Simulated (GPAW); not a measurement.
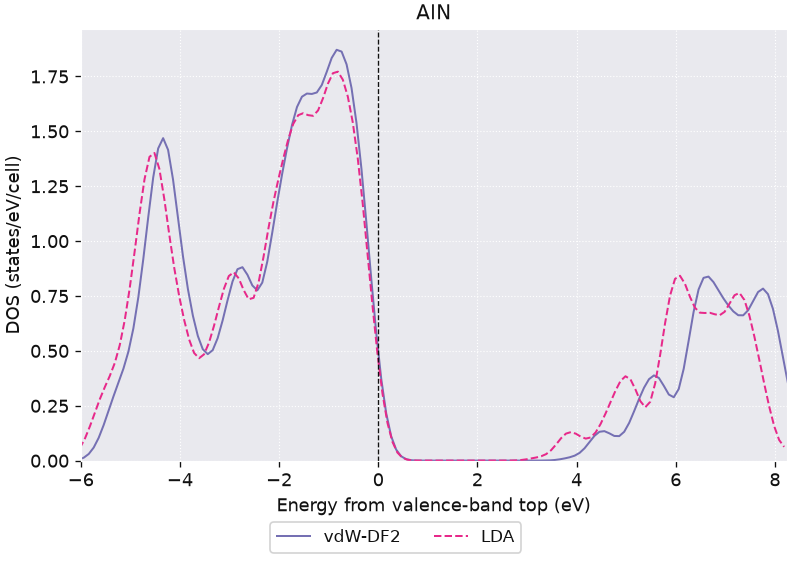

Total densities of states of zincblende AlN, space group F-43m, 2 atoms in the primitive cell (cubic a = 4.368 Å), by two methods on the same cell. The DOS curves are built from the levels of the k mesh with Gaussians 0.55 eV wide, which also blur the band edges; ripples of that width can come from the mesh. Each is counted from its own valence-band top.

Q: What changes from one method to the other?

A: vdW-DF2 gives a gap of 3.91 eV and LDA gives a gap of 3.24 eV.

Settings. vdW-DF2: GPAW PAW data sets (gpaw-data 1.2.1), no spin polarisation, no spin-orbit coupling, 10×10×10 k mesh, 800 eV cutoff, Fermi-Dirac smearing of 0.05 eV (GPAW 26.7.0). LDA: the program's PAW data sets (release 1.2.1) made for this functional, no spin polarisation, no spin-orbit coupling, 10×10×10 k mesh, 800 eV cutoff, Fermi-Dirac smearing of 0.05 eV (GPAW 26.7.0).

Gaps are the smallest over all k points computed. LDA, GGA and most meta-GGA functionals understate gaps. The usual form of AlN is wurtzite. vdW-DF2: the PAW data sets were made with another functional.

Wall time of the runs with 2 atoms in the input: LDA band structure, 27 s; vdW-DF2 band structure, 30 s. They ran on one thread of Arm Neoverse V1. The times give a sense of scale, and aren't a controlled comparison. The hosts were shared with other jobs, which can slow a run.
